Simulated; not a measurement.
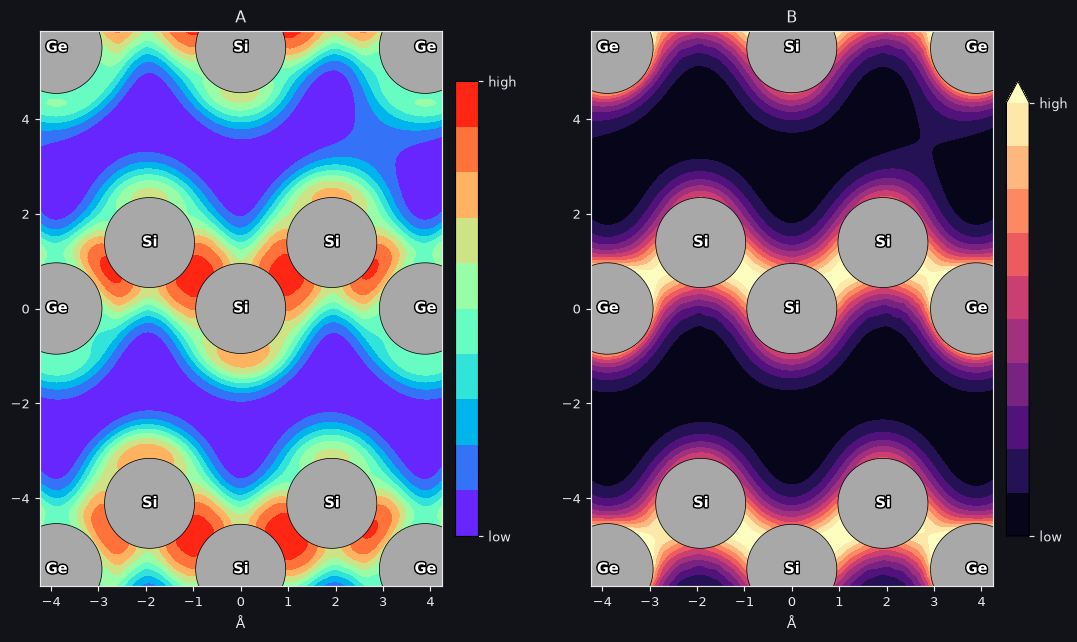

Si$_{13}$Ge$_{2}$ (cell with a defect): 2 fields on the (101̄) plane of the calculation cell, with unlabelled colour scales. Grey discs cover the atomic cores.

A point of a scan over the structure, not its minimum; changed on purpose from its base cell (Si vacancy; atom 6 moved 0.500 of the way to it and -0.333 A across, host rigid); not relaxed (largest force 0.6 eV/Å); computed pressure about −3 GPa in this cell; PAW files of the earlier set (soft_1).

Computed with DFT PBE, scalar-relativistic, plane waves, PAW.

Input file:

```
crystal:
  lattice:
    - [-5.5004981341, 5.5004981341, 0.0]
    - [0.0, 5.5004981341, -5.5004981341]
    - [-5.5004981341, 0.0, -5.5004981341]
  atoms:
    - { symbol: Si, position: [0.1264522, 0.1264522, 0.6206433999] }
    - { symbol: Si, position: [0.0, 0.5, 0.0] }
    - { symbol: Si, position: [0.5, 0.0, 0.5] }
    - { symbol: Si, position: [0.0, 0.5, 0.5] }
    - { symbol: Si, position: [0.5, 0.0, 0.0] }
    - { symbol: Si, position: [0.5386823171, 0.5386823171, 0.1099862487] }
    - { symbol: Si, position: [0.0, 0.0, 0.5] }
    - { symbol: Si, position: [0.6264522, 0.6264522, 0.6264522] }
    - { symbol: Si, position: [0.1264522, 0.1264522, 0.1264522] }
    - { symbol: Si, position: [0.6264522, 0.1206433999, 0.6264522] }
    - { symbol: Si, position: [0.1264522, 0.6206433999, 0.1264522] }
    - { symbol: Si, position: [0.1206433999, 0.6264522, 0.6264522] }
    - { symbol: Si, position: [0.6206433999, 0.1264522, 0.1264522] }
    - { symbol: Ge, position: [0.0, 0.0, 0.0] }
    - { symbol: Ge, position: [0.5, 0.5, 0.5] }
basis:
  ecutwfc: 420
kpoints:
  mp_grid: { grid: [4, 4, 4] }
hamiltonian:
  xc: pbe
  pseudopotentials: { kind: paw, paw: { folder: soft_1 } }
scf:
  occupations: { method: gaussian, width: 0.05 }
output:
  forces: true
  stress: true
  eigenvalues: true
  write_density: true
  write_potential: true
  elf: true
  volumetric_format: npy
```

Command:

```sh
dft run input.yaml --threads 4 --pin off --max-ram 8192MiB --backend cpu --events-out ev --progress --plain --runs-dir out
```

### The panels show electron localisation function and valence pseudo-density in some order. Assign them.

Panel A: electron localisation function. Panel B: valence pseudo-density. From the grid: Si–Si (2.37 Å): the density is about 0.55 e/Å³ at the midpoint; the ELF peaks at about 0.95 between the atoms. Si–Ge (2.41 Å): the density is about 0.52 e/Å³ at the midpoint; the ELF peaks at about 0.90 between the atoms.

A run of the PBE single point behind this (15 atoms in its input) took 17 s (wall time) on 4 threads of Arm Neoverse V1, with a peak memory of 0.93 GiB. The machine was shared, and the program was a development build.
